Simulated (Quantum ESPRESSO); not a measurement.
# GaS (P6_3/mmc) in Quantum ESPRESSO: equation of state, part 2 of 2

Quantum ESPRESSO 7.5.

## Step 4: Single point, PBE, 21.13 Å³/atom

The input, pw.in:

```
&CONTROL
  calculation = 'scf'
  prefix = 'pwscf'
  outdir = './tmp'
  pseudo_dir = './pseudo'
  tprnfor = .true.
  tstress = .true.
  disk_io = 'nowf'
/
&SYSTEM
  ibrav = 0
  nat = 8
  ntyp = 2
  ecutwfc = 70
  ecutrho = 560
  nbnd = 50
  occupations = 'smearing'
  smearing = 'fd'
  degauss = 0.00367493
/
&ELECTRONS
  conv_thr = 1.6d-09
  electron_maxstep = 120
  mixing_beta = 0.5
/
ATOMIC_SPECIES
Ga    69.7230 Ga.pbe-dn-kjpaw_psl.1.0.0.UPF
S     32.0600 s_pbe_v1.4.uspp.F.UPF
CELL_PARAMETERS angstrom
   3.5609388723    0.0000000000    0.0000000000
  -1.7804694362    3.0838635248    0.0000000000
   0.0000000000    0.0000000000   15.3959700199
ATOMIC_POSITIONS crystal
Ga     0.6666666667    0.3333333333    0.8300000000
Ga     0.3333333333    0.6666666667    0.3300000000
Ga     0.6666666667    0.3333333333    0.6700000000
Ga     0.3333333333    0.6666666667    0.1700000000
S      0.6666666667    0.3333333333    0.4000000000
S      0.3333333333    0.6666666667    0.9000000000
S      0.6666666667    0.3333333333    0.1000000000
S      0.3333333333    0.6666666667    0.6000000000
K_POINTS automatic
9 9 2 0 0 0
```

Command:

```sh
> OMP_NUM_THREADS=1 mpirun -n 2 pw.x -nk 2 -in pw.in > pw.out
```

It took 5.5 min on 2 MPI ranks of Arm Neoverse V1, shared host; peak memory 1.3 GiB.

It converged, with:

```yaml
Free_energy: -16442.0842 eV
Pressure: 3.6 GPa
Largest_force: 0.325 eV/Å
Band_gap_on_the_k_mesh: 1.57 eV, indirect (least direct gap 1.76 eV)
```

Caveat: an odd mesh through Γ misses points on the zone boundary, where band edges often lie; this functional lacks dispersion, which binds the layers, so pressure and spacing across them come out too large.

## Step 5: Single point, PBE, 21.57 Å³/atom

Edit pw.in of step 4 so:

```diff
@@ -29,5 +29,5 @@
 CELL_PARAMETERS angstrom
-   3.5609388723    0.0000000000    0.0000000000
-  -1.7804694362    3.0838635248    0.0000000000
-   0.0000000000    0.0000000000   15.3959700199
+   3.5850000000    0.0000000000    0.0000000000
+  -1.7925000000    3.1047010726    0.0000000000
+   0.0000000000    0.0000000000   15.5000000000
 ATOMIC_POSITIONS crystal
```

Command:

```sh
> OMP_NUM_THREADS=1 mpirun -n 2 pw.x -nk 2 -in pw.in > pw.out
```

It took 7 min on 2 MPI ranks of Arm Neoverse V1, shared host; peak memory 1.4 GiB.

The run converged. Its results:

```
Free energy            : -16442.1477 eV
Pressure               : 2.1 GPa
Largest force          : 0.253 eV/Å
Band gap on the k mesh : 1.59 eV, indirect (least direct gap 1.64 eV)
```

Caveat: an odd mesh through Γ misses points on the zone boundary, where band edges often lie; this functional lacks dispersion, which binds the layers, so pressure and spacing across them come out too large.

## Step 6: Single point, PBE, 22.00 Å³/atom

Edit pw.in of step 5 so:

```diff
@@ -29,5 +29,5 @@
 CELL_PARAMETERS angstrom
-   3.5850000000    0.0000000000    0.0000000000
-  -1.7925000000    3.1047010726    0.0000000000
-   0.0000000000    0.0000000000   15.5000000000
+   3.6087424138    0.0000000000    0.0000000000
+  -1.8043712069    3.1252626061    0.0000000000
+   0.0000000000    0.0000000000   15.6026519982
 ATOMIC_POSITIONS crystal
```

Potentials or basis: SSSP 1.3 efficiency PBE.

Command:

```sh
> OMP_NUM_THREADS=1 mpirun -n 2 pw.x -nk 2 -in pw.in > pw.out
```

pw.out:

```text
This program is part of the open-source Quantum ESPRESSO suite
     for quantum simulation of materials; please cite
         "P. Giannozzi et al., J. Phys.:Condens. Matter 21 395502 (2009);
         "P. Giannozzi et al., J. Phys.:Condens. Matter 29 465901 (2017);
         "P. Giannozzi et al., J. Chem. Phys. 152 154105 (2020);
     in publications or presentations arising from this work. More details at

     file Ga.pbe-dn-kjpaw_psl.1.0.0.UPF: wavefunction(s)  4S renormalized
     Message from routine setup:
     using ibrav=0 with symmetry is DISCOURAGED, use correct ibrav instead

     K-points division:     npool     =       2
     Subspace diagonalization in iterative solution of the eigenvalue problem:
     a serial algorithm will be used

     G-vector sticks info
     --------------------
     sticks:   dense  smooth     PW     G-vecs:    dense   smooth      PW
     Sum        1789     913    253               265879    94021   14569

     Using Slab Decomposition

     bravais-lattice index     =            0
     lattice parameter (alat)  =       6.8195  a.u.
     unit-cell volume          =    1187.5104 (a.u.)^3
     number of atoms/cell      =            8
     number of atomic types    =            2
     number of electrons       =        76.00
[... 194 lines left out ...]

     End of self-consistent calculation

          k = 0.0000 0.0000 0.0000 ( 11605 PWs)   bands (ev):

    -8.7814  -8.7787  -8.6705  -8.6705  -8.6704  -8.6704  -8.6250  -8.6250
    -8.6250  -8.6250  -8.5893  -8.5893  -8.5893  -8.5893  -8.5395  -8.5236
    -8.4546  -8.4546  -8.4546  -8.4546  -7.9582  -7.7675  -7.6894  -7.4870
    -0.7084  -0.2759   1.5576   2.6584   4.5242   4.5242   4.6105   4.6105
     4.6291   4.6291   4.7186   4.7186   4.7251   6.1283   7.6645   8.3826
     8.9097   9.0989  10.7544  10.7544  10.8648  10.8648  11.8612  11.8612
    12.0486  12.0486
[... 223 lines left out ...]
    -8.9331  -8.9331  -8.8774  -8.8774  -8.7014  -8.7014  -8.6689  -8.6689
    -8.5948  -8.5948  -8.5749  -8.5749  -8.5712  -8.5712  -8.4887  -8.4887
    -8.4826  -8.4826  -8.3371  -8.3371  -5.9626  -5.9626  -5.8744  -5.8744
    -1.0637  -1.0637  -0.2519  -0.2519   1.3204   1.3204   1.7351   1.7351
     3.2349   3.2349   3.6374   3.6374   4.3321   4.3321   8.1735   8.1735
     9.1161   9.1161  10.4967  10.4967  11.1538  11.1538  12.6206  12.6206
    14.0081  14.0102

     the Fermi energy is     6.8936 ev

!    total energy              =   -1208.47791618 Ry
     estimated scf accuracy    <          8.0E-10 Ry
     smearing contrib. (-TS)   =      -0.00000000 Ry
     internal energy E=F+TS    =   -1208.47791618 Ry

     The total energy is F=E-TS. E is the sum of the following terms:
     one-electron contribution =    -541.98343852 Ry
     hartree contribution      =     333.80314667 Ry
     xc contribution           =    -186.58851382 Ry
     ewald contribution        =    -368.41753700 Ry
     one-center paw contrib.   =    -445.29157351 Ry

     convergence has been achieved in  12 iterations

     Forces acting on atoms (cartesian axes, Ry/au):

     atom    1 type  1   force =     0.00000000    0.00000000   -0.00718376
     atom    2 type  1   force =     0.00000000    0.00000000   -0.00718376
     atom    3 type  1   force =    -0.00000000    0.00000000    0.00718376
     atom    4 type  1   force =    -0.00000000    0.00000000    0.00718376
     atom    5 type  2   force =     0.00000000    0.00000000   -0.00424716
     atom    6 type  2   force =     0.00000000    0.00000000   -0.00424716
     atom    7 type  2   force =     0.00000000    0.00000000    0.00424716
     atom    8 type  2   force =    -0.00000000   -0.00000000    0.00424716

     Total force =     0.016691     Total SCF correction =     0.000089

     Computing stress (Cartesian axis) and pressure

          total   stress  (Ry/bohr**3)                   (kbar)     P=        6.71
   0.00006295   0.00000000   0.00000000            9.26        0.00        0.00
   0.00000000   0.00006295   0.00000000            0.00        9.26        0.00
   0.00000000   0.00000000   0.00001101            0.00        0.00        1.62

=------------------------------------------------------------------------------=
   JOB DONE.
=------------------------------------------------------------------------------=
```

It took 6.5 min on 2 MPI ranks of Arm Neoverse V1, shared host; peak memory 1.4 GiB.

What came out:

```yaml
Free_energy: -16442.1797 eV
Pressure: 0.7 GPa
Largest_force: 0.185 eV/Å
Band_gap_on_the_k_mesh: 1.54 eV, direct
```

Caveat: an odd mesh through Γ misses points on the zone boundary, where band edges often lie; this functional lacks dispersion, which binds the layers, so pressure and spacing across them come out too large.

## Step 7: Single point, PBE, 22.43 Å³/atom

Edit pw.in of step 6 so:

```diff
@@ -29,5 +29,5 @@
 CELL_PARAMETERS angstrom
-   3.6087424138    0.0000000000    0.0000000000
-  -1.8043712069    3.1252626061    0.0000000000
-   0.0000000000    0.0000000000   15.6026519982
+   3.6321764627    0.0000000000    0.0000000000
+  -1.8160882313    3.1455570878    0.0000000000
+   0.0000000000    0.0000000000   15.7039707592
 ATOMIC_POSITIONS crystal
```

Command:

```sh
> OMP_NUM_THREADS=1 mpirun -n 2 pw.x -nk 2 -in pw.in > pw.out
```

Run time: 6.8 min. Hardware: 2 MPI ranks of Arm Neoverse V1, shared host; peak memory 1.4 GiB.

Results (log left out):

```yaml
Free_energy: -16442.1833 eV
Pressure: -0.6 GPa
Largest_force: 0.252 eV/Å
Band_gap_on_the_k_mesh: 1.43 eV, direct
```

Caveat: an odd mesh through Γ misses points on the zone boundary, where band edges often lie; this functional lacks dispersion, which binds the layers, so pressure and spacing across them come out too large.

## Step 8: Single point, PBE, 22.86 Å³/atom

Edit pw.in of step 7 so:

```diff
@@ -29,5 +29,5 @@
 CELL_PARAMETERS angstrom
-   3.6321764627    0.0000000000    0.0000000000
-  -1.8160882313    3.1455570878    0.0000000000
-   0.0000000000    0.0000000000   15.7039707592
+   3.6553119684    0.0000000000    0.0000000000
+  -1.8276559842    3.1655930234    0.0000000000
+   0.0000000000    0.0000000000   15.8039987475
 ATOMIC_POSITIONS crystal
```

Command:

```sh
> OMP_NUM_THREADS=1 mpirun -n 2 pw.x -nk 2 -in pw.in > pw.out
```

Wall time 7.3 min (2 MPI ranks of Arm Neoverse V1, shared host); peak memory 1.4 GiB.

The run converged. Its results:

* Free energy: -16442.1616 eV
* Pressure: -1.7 GPa
* Largest force: 0.385 eV/Å
* Band gap on the k mesh: 1.34 eV, direct

Caveat: an odd mesh through Γ misses points on the zone boundary, where band edges often lie; this functional lacks dispersion, which binds the layers, so pressure and spacing across them come out too large.

## Step 9: Equation of state, PBE

Potentials or basis: SSSP 1.3 efficiency PBE.

This step only gathers the single runs of the series.

What came out:

| Quantity | Value |
| --- | --- |
| Equilibrium volume | 22.27 Å³/atom |
| Bulk modulus at fixed shape and positions | 63 GPa |
| Pressure derivative of the bulk modulus | 4.5 |

Energy against volume, from the lowest point:
| volume (Å³/atom) | energy (meV/atom) |
| --- | --- |
| 20.271 | 41.89 |
| 20.702 | 24.70 |
| 21.134 | 12.39 |
| 21.565 | 4.46 |
| 21.996 | 0.46 |
| 22.428 | 0.00 |
| 22.859 | 2.71 |

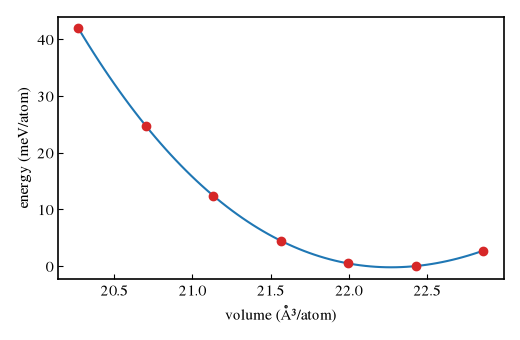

The points and the Birch-Murnaghan fit.

Caveat: the cell was scaled at fixed shape and fractional positions, which overstates the stiffness of a crystal with free parameters, most of all of layers and chains; this functional lacks dispersion, which binds the layers, so pressure and spacing across them come out too large.
